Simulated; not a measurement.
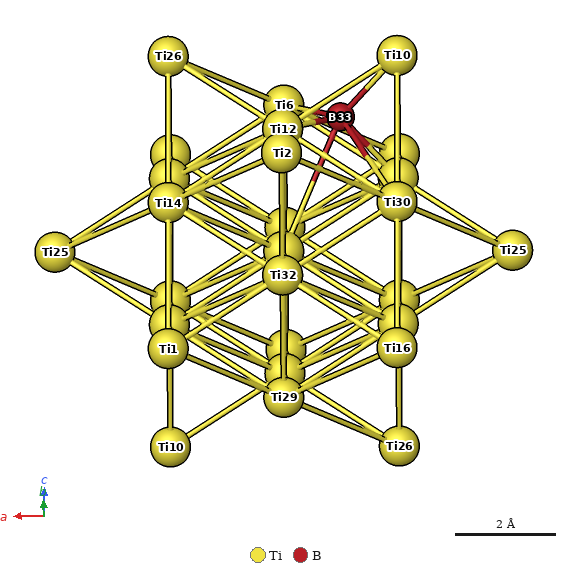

This is the input geometry for a relaxation of a defect cell of composition Ti$_{32}$B. Style: ball-and-stick. Shown: the atoms within 5.0 Å of the atom that moves most (axes of the conventional cell (2 times the calculation's cell)), from a free direction. Lengths and directions refer to the drawn axes.

Case: B interstitial, charge +0, atoms relaxed at the host's cell.

Level of theory: DFT PBE, scalar-relativistic, plane waves, PAW.

The input:
```yaml
crystal:
  lattice:
    - [-6.5110110518, 0.0, -6.5110110518]
    - [-6.5110110518, 6.5110110518, 0.0]
    - [0.0, 6.5110110518, -6.5110110518]
  atoms:
    - { symbol: Ti, position: [0.875, 0.375, 0.875] }
    - { symbol: Ti, position: [0.875, 0.375, 0.375] }
    - { symbol: Ti, position: [0.75, 0.25, 0.75] }
    - { symbol: Ti, position: [0.75, 0.25, 0.25] }
    - { symbol: Ti, position: [0.625, 0.125, 0.625] }
    - { symbol: Ti, position: [0.625, 0.125, 0.125] }
    - { symbol: Ti, position: [0.5, 0.0, 0.5] }
    - { symbol: Ti, position: [0.5, 0.0, 0.0] }
    - { symbol: Ti, position: [0.875, 0.875, 0.875] }
    - { symbol: Ti, position: [0.875, 0.875, 0.375] }
    - { symbol: Ti, position: [0.75, 0.75, 0.75] }
    - { symbol: Ti, position: [0.75, 0.75, 0.25] }
    - { symbol: Ti, position: [0.625, 0.625, 0.625] }
    - { symbol: Ti, position: [0.625, 0.625, 0.125] }
    - { symbol: Ti, position: [0.5, 0.5, 0.5] }
    - { symbol: Ti, position: [0.375, 0.375, 0.875] }
    - { symbol: Ti, position: [0.5, 0.5, 0.0] }
    - { symbol: Ti, position: [0.375, 0.375, 0.375] }
    - { symbol: Ti, position: [0.25, 0.25, 0.75] }
    - { symbol: Ti, position: [0.25, 0.25, 0.25] }
    - { symbol: Ti, position: [0.125, 0.125, 0.625] }
    - { symbol: Ti, position: [0.125, 0.125, 0.125] }
    - { symbol: Ti, position: [0.0, 0.0, 0.5] }
    - { symbol: Ti, position: [0.0, 0.0, 0.0] }
    - { symbol: Ti, position: [0.375, 0.875, 0.875] }
    - { symbol: Ti, position: [0.375, 0.875, 0.375] }
    - { symbol: Ti, position: [0.25, 0.75, 0.75] }
    - { symbol: Ti, position: [0.25, 0.75, 0.25] }
    - { symbol: Ti, position: [0.125, 0.625, 0.625] }
    - { symbol: Ti, position: [0.125, 0.625, 0.125] }
    - { symbol: Ti, position: [0.0, 0.5, 0.5] }
    - { symbol: Ti, position: [0.0, 0.5, 0.0] }
    - { symbol: B, position: [0.8125, 0.9375, 0.1875] }
basis:
  ecutwfc: 420
  xc_grid: 2
kpoints:
  mp_grid: { grid: [4, 4, 4], shift: [0.0, 0.0, 0.0] }
hamiltonian:
  xc: pbe
scf:
  occupations: { method: gaussian, width: 0.1 }
output:
  forces: true
  stress: false
  eigenvalues: true
relax:
  adjacent_minimum: "off"
  f_tol: 0.025
  max_steps: 45
```

Run as
```bash
dft run input.yaml --threads 4 --pin off --max-ram 10240MiB --backend cpu --events-out ev --progress --plain --runs-dir out
```

> Where does the relaxation end?

The energy falls by 5.215 eV per cell of the calculation in 7 accepted moves (8 points after the start). Largest force component: 4.8 eV/Å at the start, 0.024 eV/Å at the end. The line search rejected the trial step at point 7 of the run, counted from 0. The largest moves, 0.51 Å, are those of Ti4, Ti7, Ti9 and Ti30. Ti9 goes along [−1 1 2]. B stays in place. The cell stays as it was. Some distances before and after: Ti16–Ti30 3.256 → 3.886 Å, Ti30–B33 2.934 → 2.427 Å, Ti10–Ti29 3.256 → 2.790 Å, Ti10–Ti12 2.819 → 3.271 Å. The run took 15 min on 4 threads of Arm Neoverse V1 (shared host), peak memory 3.3 GiB.

History of the run:

```
step  E − E(0), meV/atom  largest force component, eV/Å      note
   0                0.00                         4.7806          
   1              -62.21                         2.3639          
   2             -121.96                         0.5332          
   3             -150.96                         0.3805          
   4             -152.92                         0.2785          
   5             -156.80                         0.1390          
   6             -157.76                         0.1168          
   7             -157.39                         0.1891  rejected
   8             -158.04                         0.0240
```

After the run, drawn alike:

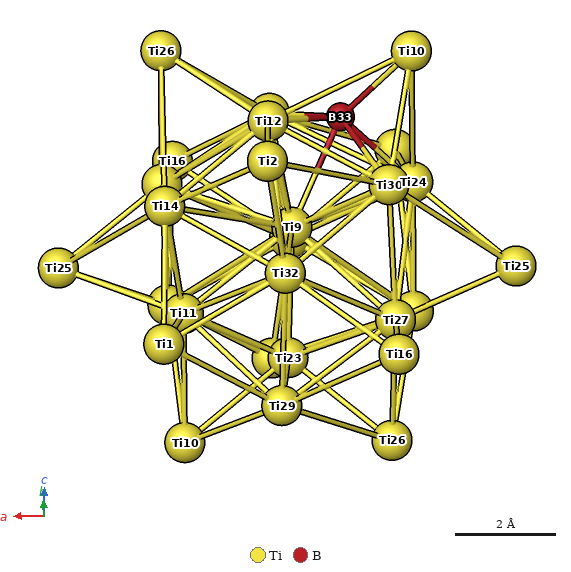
